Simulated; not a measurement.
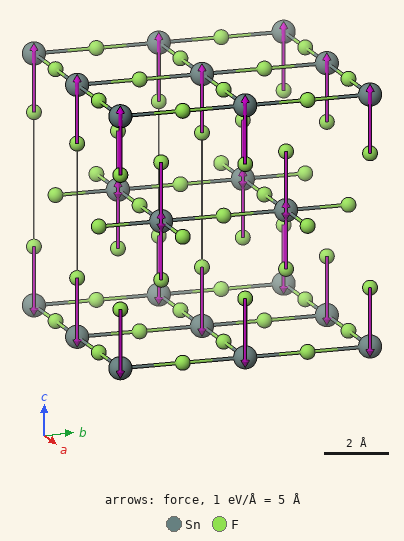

Starting geometry of solid SnF$_{4}$ (set up in I4/mmm) with the computed forces as purple arrows. A ball-and-stick model of the conventional cell (2 times the calculation's cell), repeated 2 × 2 × 1 with one cell outlined, seen slightly off an axis. Lengths and directions refer to the drawn axes.

Case: volume × 1.03, shape and atoms relaxed.

Method: DFT PBE+D3(BJ), scalar-relativistic, plane waves, PAW.

The input:
```yaml
crystal:
  lattice:
    - [-2.0898264882, 2.0898264882, 4.1170725297]
    - [2.0898264882, -2.0898264882, 4.1170725297]
    - [2.0898264882, 2.0898264882, -4.1170725297]
  atoms:
    - { symbol: Sn, position: [0.0, 0.0, 0.0] }
    - { symbol: F, position: [0.2332365705, 0.2332365705, 0.0] }
    - { symbol: F, position: [0.7667634295, 0.7667634295, 0.0] }
    - { symbol: F, position: [0.5, 0.0, 0.5] }
    - { symbol: F, position: [0.0, 0.5, 0.5] }
basis:
  ecutwfc: 420
kpoints:
  mp_grid: { grid: [8, 8, 8] }
hamiltonian:
  xc: pbe
  dispersion: d3bj
scf:
  occupations: { method: gaussian, width: 0.02 }
output:
  forces: true
  stress: true
  eigenvalues: true
relax:
  adjacent_minimum: "off"
  f_tol: 0.01
  max_steps: 30
  cell: { stress_tol: 0.1, fix: [volume] }
```

Launched with:
```bash
dft run input.yaml --threads 1 --pin off --max-ram 2560MiB --backend cpu --events-out ev --progress --plain --runs-dir out
```

Is this structure relaxed? If not, where do the atoms go?

Answer. It isn't relaxed: the largest force vector, on F atoms, is 0.46 eV/Å. The atoms end up moving mostly along the starting forces (cosine between the two patterns 1.00). The largest moves relative to the cell, 0.048 Å, are those of F2 and F3. F3 goes along +c. Sn stays in place. The drawn cell changes at constant volume: a = b 4.180 → 4.149 Å (−0.7 %), c 8.234 → 8.355 Å (+1.5 %). Some distances before and after: Sn1–F2 1.921 → 1.901 Å, Sn1–F4 2.090 → 2.075 Å. The space group stays I4/mmm (No. 139). After 3 accepted moves (5 points after the start) the energy has fallen by 3.3 meV per atom. The largest force component goes from 0.46 to 0.00056 eV/Å. Pressure: −3.09 GPa at the start and −0.58 GPa at the end. At 2 points the geometry stayed and the basis and grid were re-selected for the new cell (energy shift of less than 0.05 meV per atom at most each time). Cost: 39 s on 1 thread of Arm Neoverse V2, with other jobs on the host, peak memory 0.4 GiB.
